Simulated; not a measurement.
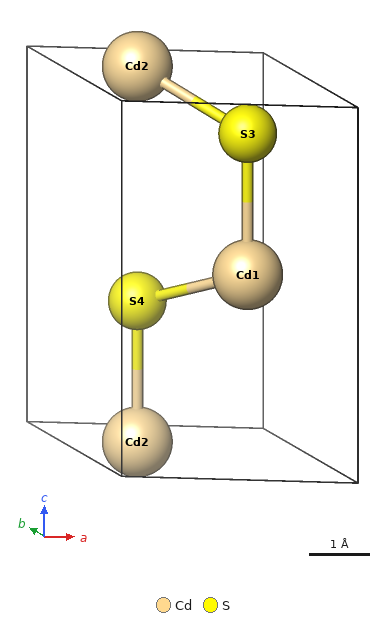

The structure (ball-and-stick view of the cell of the calculation, seen slightly off an axis; atoms are numbered from 1 in the order of the input). Near neighbours in the crystal (not all of them lie inside the picture): Cd has 4 S at 2.43 to 2.44 Å; S has 4 Cd at 2.43 to 2.44 Å.

## Run report: CdS, single-point calculation

The run: single-point calculation of CdS (P6₃mc, 4 atoms in the cell). Method and program: DFT, PBE, plane waves, PAW, no spin polarisation.

The structure derives from a Materials Project entry. Some settings of this run were made unusual or wrong on purpose. Figures and captions count atoms from 1; the log counts them from 0 in places.

**Output**
```
Engine: dft, aarch64-unknown-linux-gnu
Pseudopotentials: kind: paw
Pseudopotential: Cd, paw, valence charge 20, recommended cutoff 420 eV (normal), Cd.paw
Pseudopotential: S, paw, valence charge 6, recommended cutoff 420 eV (normal), S.paw
Functional definition: PBE
  parameter kappa = 0.804
  parameter beta = 0.06672455060314922
  exchange = pbe_x(kappa = kappa, mu = beta*pi^2/3)
  correlation = pbe_c(beta = beta)
Crystal: 4 atoms, lattice volume = 88.975 Å³
Basis set: ecut = 420 eV, 1761 PW (Γ), exchange–correlation on 54×54×90 points (8 copies of the dense FFT grid, shifted against one another)
Bands: 32, of which v1, the nominal top of the filled ones, is band 26 counted from 1 (25 counted from 0)
Symmetry: 12 space group operations
Space group: P63mc (ITA 186), of the structure as read, at distance tolerance 4.5e-5 Å
k-points: 36 of 324 (time reversal used)
Non-local potential: Cd, projectors of the file, l = 0: 3, l = 1: 2, l = 2: 2, l = 3: 1
Non-local potential: S, projectors of the file, l = 0: 2, l = 1: 2, l = 2: 2
PAW form: soft (Blöchl's): semilocal exchange-correlation on the pseudo side does not see the compensation charge
PAW one-centre angular grid: Cd, 590 points (default); XC on 64 Gauss nodes
PAW one-centre angular grid: S, 110 points (default); XC on 64 Gauss nodes
Initial density: superposition of atomic densities (neutral atoms: chi_scale 0, normalization atom), corrected by the library's trained network
Initial wavefunctions: pseudopotential atomic-orbital guess
Functional: x = pbe(κ = 0.804, μ = 0.2195149727645171), c = pbe(β = 0.06672455060314922)
SCF iter   1: F=—  HF=-18315.169650 eV  |F-HF|=—  |Δ(HF+E_count)|=         —  Δρ=7.15e-4  dr2=3.36e-4  ethr=1.77e-3  ⟨swp⟩=6.3  Hψ=4773  notcnv=0
preconditioner: auto → Resta (q_TF=auto, 2.495 Å⁻¹)  ε∞=4.8  [insulator: Δε(μ)=1.457 eV  Ē_g=12.162 eV  σ=0.020 eV  W_gap=1.00  n_scr=22 (ndim 1)  ℏωp=23.6 eV  f_vac=0.093  D(μ)=0.00/eV (n_scr^D=0)  ε∞_Penn≈4.8]
SCF iter   2: F=—  HF=-18315.171435 eV  |F-HF|=—  |Δ(HF+E_count)|=   1.79e-3  Δρ=5.15e-4  dr2=2.27e-4  ethr=6.46e-7  ⟨swp⟩=2.9  Hψ=2487  notcnv=0  defer=13
SCF iter   3: F=—  HF=-18315.171439 eV  |F-HF|=—  |Δ(HF+E_count)|=   3.52e-6  Δρ=5.15e-4  dr2=2.27e-4  ethr=4.37e-7  ⟨swp⟩=1.0  Hψ=1093  notcnv=0  defer=2
automatic band count: iteration 3 solves 31 bands in place of 32: the levels show a gap, and the empty bands left out lie too high to hold charge; the band table lists the bands solved (type scf.n_extra_bands for more)
SCF iter   4: F=—  HF=-18315.171433 eV  |F-HF|=—  |Δ(HF+E_count)|=   6.27e-6  Δρ=5.14e-4  dr2=2.27e-4  ethr=4.37e-7  ⟨swp⟩=1.0  Hψ=1093  notcnv=0  defer=2
SCF iter   5: F=—  HF=-18315.171425 eV  |F-HF|=—  |Δ(HF+E_count)|=   8.14e-6  Δρ=5.14e-4  dr2=2.26e-4  ethr=4.36e-7  ⟨swp⟩=1.0  Hψ=1093  notcnv=0  defer=2
SCF iter   6: F=—  HF=-18315.171416 eV  |F-HF|=—  |Δ(HF+E_count)|=   8.05e-6  Δρ=5.13e-4  dr2=2.26e-4  ethr=4.35e-7  ⟨swp⟩=1.0  Hψ=1093  notcnv=0  defer=2
SCF iter   7: F=—  HF=-18315.171412 eV  |F-HF|=—  |Δ(HF+E_count)|=   4.63e-6  Δρ=5.12e-4  dr2=2.25e-4  ethr=4.34e-7  ⟨swp⟩=1.0  Hψ=1093  notcnv=0  defer=2
SCF iter   8: F=—  HF=-18315.171412 eV  |F-HF|=—  |Δ(HF+E_count)|=   1.11e-7  Δρ=5.12e-4  dr2=2.24e-4  ethr=4.33e-7  ⟨swp⟩=1.0  Hψ=1093  notcnv=0  defer=2
SCF iter   9: F=—  HF=-18315.171404 eV  |F-HF|=—  |Δ(HF+E_count)|=   8.23e-6  Δρ=5.11e-4  dr2=2.24e-4  ethr=4.32e-7  ⟨swp⟩=1.0  Hψ=1093  notcnv=0  defer=2
SCF iter  10: F=—  HF=-18315.171395 eV  |F-HF|=—  |Δ(HF+E_count)|=   8.92e-6  Δρ=5.11e-4  dr2=2.23e-4  ethr=4.30e-7  ⟨swp⟩=1.0  Hψ=1093  notcnv=0  defer=2
SCF iter  11: F=—  HF=-18315.171424 eV  |F-HF|=—  |Δ(HF+E_count)|=   2.89e-5  Δρ=5.10e-4  dr2=2.23e-4  ethr=4.29e-7  ⟨swp⟩=1.0  Hψ=1093  notcnv=0  defer=2
SCF iter  12: F=—  HF=-18315.171416 eV  |F-HF|=—  |Δ(HF+E_count)|=   7.39e-6  Δρ=5.09e-4  dr2=2.22e-4  ethr=4.28e-7  ⟨swp⟩=1.0  Hψ=1093  notcnv=0  defer=2
SCF iter  13: F=—  HF=-18315.171408 eV  |F-HF|=—  |Δ(HF+E_count)|=   8.59e-6  Δρ=5.09e-4  dr2=2.22e-4  ethr=4.27e-7  ⟨swp⟩=1.0  Hψ=1093  notcnv=0  defer=2
SCF iter  14: F=—  HF=-18315.171403 eV  |F-HF|=—  |Δ(HF+E_count)|=   5.14e-6  Δρ=5.08e-4  dr2=2.21e-4  ethr=4.26e-7  ⟨swp⟩=1.0  Hψ=1093  notcnv=0  defer=2
SCF iter  15: F=—  HF=-18315.171397 eV  |F-HF|=—  |Δ(HF+E_count)|=   5.15e-6  Δρ=5.07e-4  dr2=2.20e-4  ethr=4.25e-7  ⟨swp⟩=1.0  Hψ=1093  notcnv=0  defer=2
SCF iter  16: F=—  HF=-18315.171388 eV  |F-HF|=—  |Δ(HF+E_count)|=   9.38e-6  Δρ=5.07e-4  dr2=2.20e-4  ethr=4.24e-7  ⟨swp⟩=1.0  Hψ=1093  notcnv=0  defer=2
SCF iter  17: F=—  HF=-18315.171384 eV  |F-HF|=—  |Δ(HF+E_count)|=   3.86e-6  Δρ=5.06e-4  dr2=2.19e-4  ethr=4.23e-7  ⟨swp⟩=1.0  Hψ=1093  notcnv=0  defer=2
SCF iter  18: F=—  HF=-18315.171374 eV  |F-HF|=—  |Δ(HF+E_count)|=   1.06e-5  Δρ=5.06e-4  dr2=2.19e-4  ethr=4.22e-7  ⟨swp⟩=1.0  Hψ=1093  notcnv=0  defer=2
SCF iter  19: F=—  HF=-18315.171366 eV  |F-HF|=—  |Δ(HF+E_count)|=   7.41e-6  Δρ=5.05e-4  dr2=2.18e-4  ethr=4.21e-7  ⟨swp⟩=1.0  Hψ=1093  notcnv=0  defer=2
SCF iter  20: F=—  HF=-18315.171401 eV  |F-HF|=—  |Δ(HF+E_count)|=   3.44e-5  Δρ=5.04e-4  dr2=2.18e-4  ethr=4.20e-7  ⟨swp⟩=1.0  Hψ=1093  notcnv=0  defer=2
SCF iter  21: F=—  HF=-18315.171393 eV  |F-HF|=—  |Δ(HF+E_count)|=   7.13e-6  Δρ=5.04e-4  dr2=2.17e-4  ethr=4.18e-7  ⟨swp⟩=1.0  Hψ=1093  notcnv=0  defer=2
SCF iter  22: F=—  HF=-18315.171387 eV  |F-HF|=—  |Δ(HF+E_count)|=   6.67e-6  Δρ=5.03e-4  dr2=2.17e-4  ethr=4.17e-7  ⟨swp⟩=1.0  Hψ=1093  notcnv=0  defer=2
SCF iter  23: F=—  HF=-18315.171384 eV  |F-HF|=—  |Δ(HF+E_count)|=   2.49e-6  Δρ=5.03e-4  dr2=2.16e-4  ethr=4.16e-7  ⟨swp⟩=1.0  Hψ=1093  notcnv=0  defer=2
SCF iter  24: F=—  HF=-18315.171375 eV  |F-HF|=—  |Δ(HF+E_count)|=   8.79e-6  Δρ=5.02e-4  dr2=2.15e-4  ethr=4.15e-7  ⟨swp⟩=1.0  Hψ=1093  notcnv=0  defer=2
SCF iter  25: F=—  HF=-18315.171372 eV  |F-HF|=—  |Δ(HF+E_count)|=   3.07e-6  Δρ=5.01e-4  dr2=2.15e-4  ethr=4.14e-7  ⟨swp⟩=1.0  Hψ=1093  notcnv=0  defer=2
SCF iter  26: F=—  HF=-18315.171368 eV  |F-HF|=—  |Δ(HF+E_count)|=   4.11e-6  Δρ=5.01e-4  dr2=2.14e-4  ethr=4.13e-7  ⟨swp⟩=1.0  Hψ=1093  notcnv=0  defer=2
SCF iter  27: F=—  HF=-18315.171362 eV  |F-HF|=—  |Δ(HF+E_count)|=   6.72e-6  Δρ=5.00e-4  dr2=2.14e-4  ethr=4.12e-7  ⟨swp⟩=1.0  Hψ=1093  notcnv=0  defer=2
SCF iter  28: F=—  HF=-18315.171402 eV  |F-HF|=—  |Δ(HF+E_count)|=   4.05e-5  Δρ=5.00e-4  dr2=2.13e-4  ethr=4.11e-7  ⟨swp⟩=1.0  Hψ=1093  notcnv=0  defer=2
SCF iter  29: F=—  HF=-18315.171397 eV  |F-HF|=—  |Δ(HF+E_count)|=   5.38e-6  Δρ=4.99e-4  dr2=2.13e-4  ethr=4.10e-7  ⟨swp⟩=1.0  Hψ=1093  notcnv=0  defer=2
SCF iter  30: F=—  HF=-18315.171391 eV  |F-HF|=—  |Δ(HF+E_count)|=   5.97e-6  Δρ=4.98e-4  dr2=2.12e-4  ethr=4.09e-7  ⟨swp⟩=1.0  Hψ=1093  notcnv=0  defer=2
SCF iter  31: F=—  HF=-18315.171383 eV  |F-HF|=—  |Δ(HF+E_count)|=   7.45e-6  Δρ=4.98e-4  dr2=2.11e-4  ethr=4.08e-7  ⟨swp⟩=5.2  Hψ=5071  notcnv=0
Mixer restart at iter 31: flushing history
automatic band count: iteration 31 solves 32 bands in place of 31: the mixing has stalled, and the SCF is to minimise its free energy, so it keeps every band
iteration 31: the SCF's residuals had fallen too slowly under its mixing. It goes on by minimising its free energy, and can end on another state than longer mixing would; under `scf.algorithm: density_mixing` no SCF does so, but by `scf.convergence.dm_fallback`
SCF iter  32: F=—  HF=-18315.171294 eV  |F-HF|=—  |Δ(HF+E_count)|=   8.92e-5  Δρ=3.71e-4  dr2=1.04e-4  ethr=4.07e-7  ⟨swp⟩=4.0  Hψ=8046  notcnv=0
SCF iter  33: F=—  HF=-18315.171258 eV  |F-HF|=—  |Δ(HF+E_count)|=   3.63e-5  Δρ=2.13e-5  dr2=3.18e-7  ethr=2.01e-7  ⟨swp⟩=3.0  Hψ=3523  notcnv=0
SCF iter  34: F=-18315.171258 eV  HF=-18315.171258 eV  |F-HF|=1.72e-9  |Δ(HF+E_count)|=   2.50e-8  Δρ=1.74e-6  dr2=2.40e-9  ethr=1.92e-10  ⟨swp⟩=3.0  Hψ=4412  notcnv=0
SCF iter  35: F=-18315.171258 eV  HF=-18315.171258 eV  |F-HF|=1.71e-9  |Δ(HF+E_count)|=  7.28e-12  Δρ=1.74e-6  dr2=2.40e-9  ethr=4.61e-12  ⟨swp⟩=1.8  Hψ=4098  notcnv=0
SCF 1 converged in 35 iterations: F = -18315.171258 eV  dr2 = 2.40e-9
  greatest PAW one-centre occupation: 1.000 electrons in one spin orbital (limit 2), on the Cd atom at site 1 (counted from 0), in its partial waves of l = 0
```

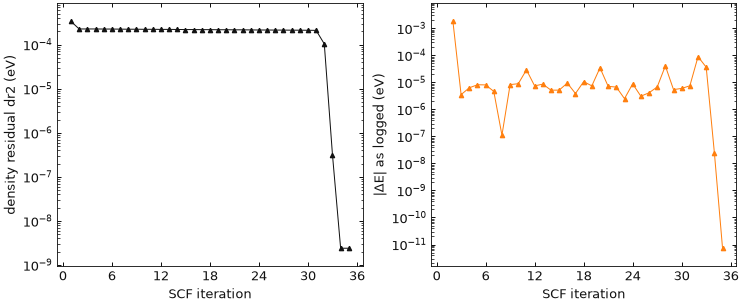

Convergence of the self-consistent field: density residual dr2 and size of the energy change against the SCF iteration. The residual lingers near 2 × 10⁻⁴ from about step 1 to 32 before it falls again.

```
SCF converged after 35 iterations
Free energy (F): -18315.171258 eV
Harris-Foulkes:  -18315.171258 eV  (|F-HF|=1.71e-9)
Internal energy: -18315.171258 eV  (E = F + TS)
E sigma→0 (E₀):  -18315.171258 eV
Fermi energy:    9.292053 eV
--- Per-component energies (eV) ---
  E_band       = -945.407235
  E_kinetic    = 1230.360666
  E_local      = -7704.729908  (includes V_loc(G=0)·N_el)
  E_nonlocal   = 124.102397
  E_hartree    = 3558.180899
  E_xc         = -550.976229
  E_vxc        = -622.588555  (∫ρ·V_xc dr)
  E_paw        = -9366.824004  (= ΣΔE_a)
  E_vpaw       = -1088.910524  (= ΣTr[D̂ρ^β])
  E_aug_tail   = 0.000030  (compensation charges beyond the density's cutoff)
  E_ewald      = -5605.285109
  E_smearing   = -0.000000  (= −TS)
  E_closure    = -0.000000  (closes the sum)
  Σ components = -18315.171258   (vs F -18315.171258, Δ=0.00e0)
--- Forces (eV/Å), atoms counted from 1 ---
  atom   1  Cd    -0.00000000     0.00000000     0.00035844
  atom   2  Cd    -0.00000000    -0.00000000     0.00035844
  atom   3  S      0.00000000     0.00000000    -0.00033267
  atom   4  S      0.00000000    -0.00000000    -0.00033267
  max |Σ_I F_I| component: 5.15e-5 eV/Å
--- Stress (GPa, compression-positive) ---
       11.977868       0.000000       0.000000
        0.000000      11.977868       0.000000
        0.000000      -0.000000      12.042563
  P = ⅓ Tr σ = 11.9994 GPa (119.994 kbar)
--- Band table (eV; the first three rows and the last of 36) ---
  k-point 0: bands = ["-93.0005", "-93.0005", "-54.0774", "-54.0773", "-54.0773", "-54.0771", "-54.0771", "-54.0762", "-4.5500", "-4.0044", "0.3813", "0.3968", "0.3968", "0.5095", "0.5095", "0.9591", "0.9591", "1.0853", "1.0853", "1.5143", "3.4464", "7.6356", "7.6356", "8.4856", "8.5621", "8.5621", "10.0218", "11.5012", "14.9859", "14.9859", "15.2364", "16.1719"]
  k-point 1: bands = ["-93.0005", "-93.0005", "-54.0772", "-54.0772", "-54.0772", "-54.0771", "-54.0771", "-54.0764", "-4.4685", "-4.0810", "0.4086", "0.4086", "0.4276", "0.4880", "0.4880", "0.9817", "0.9817", "1.0711", "1.0711", "1.0940", "4.2704", "7.4313", "7.7621", "7.7621", "8.4163", "8.4163", "10.9208", "11.5862", "14.7788", "15.0539", "15.0539", "15.8548"]
  k-point 2: bands = ["-93.0005", "-93.0005", "-54.0772", "-54.0772", "-54.0772", "-54.0772", "-54.0768", "-54.0768", "-4.2723", "-4.2723", "0.4436", "0.4436", "0.4436", "0.4436", "0.6310", "0.6310", "1.0306", "1.0306", "1.0306", "1.0306", "5.8156", "5.8156", "8.0796", "8.0796", "8.0796", "8.0796", "11.6403", "11.6403", "14.8154", "14.8154", "15.3474", "15.3474"]
  k-point 35: bands = ["-93.0005", "-93.0005", "-54.0780", "-54.0780", "-54.0777", "-54.0777", "-54.0766", "-54.0766", "-3.8748", "-3.8748", "0.6316", "0.6316", "0.6567", "0.6567", "0.9557", "0.9557", "0.9765", "0.9765", "1.7383", "1.7383", "3.9559", "3.9559", "5.6195", "5.6195", "7.1659", "7.1659", "13.1232", "13.1232", "14.5998", "14.5998", "15.3081", "15.3081"]
```

This output came from the following input.

**The input**
```yaml
crystal:
  lattice:
    - [3.978649221, 0.0, 0.0]
    - [-1.9893246105, 3.4456112981, 0.0]
    - [0.0, 0.0, 6.4903490271]
  atoms:
    - { symbol: Cd, position: [0.6666666667, 0.3333333333, 0.5007224142] }
    - { symbol: Cd, position: [0.3333333333, 0.6666666667, 0.0007224142] }
    - { symbol: S, position: [0.6666666667, 0.3333333333, 0.8762775858] }
    - { symbol: S, position: [0.3333333333, 0.6666666667, 0.3762775858] }
basis:
  ecutwfc: 420
kpoints:
  mp_grid: { grid: [9, 9, 4] }
hamiltonian:
  xc: pbe
scf:
  occupations: { method: gaussian, width: 0.02 }
  mixing: { algorithm: anderson, beta: 0.001, ndim: 1 }
  max_iter: 80
output:
  forces: true
  eigenvalues: true
  stress: true
```

Run as:
```bash
dft run input.yaml --threads 1 --pin off --max-ram 2560MiB --backend cpu --events-out ev --progress --plain --runs-dir out
```

**What the run reported**

| quantity | value |
| --- | --- |
| outcome | converged |
| space group (tolerance 0.01 Å) | P6₃mc (186) |
| electrons treated | 52 |
| free energy | −18315.1713 eV |
| Fermi energy | 9.292 eV |
| gap on the k-point mesh | 1.46 eV |
| pressure | 12.00 GPa |
| largest force (length of the vector) | under 0.001 eV/Å |
| hardware | 1 thread of Arm Neoverse N1, 54 GiB of memory available, shared host |
| wall time | 83 s |
| peak memory | 0.52 GiB |

**Notes**

This input holds a deliberate fault: mixing far too weak (`scf.mixing`). It hardly changed the energy here: the run converged to that of the sound run within 1 meV per atom.
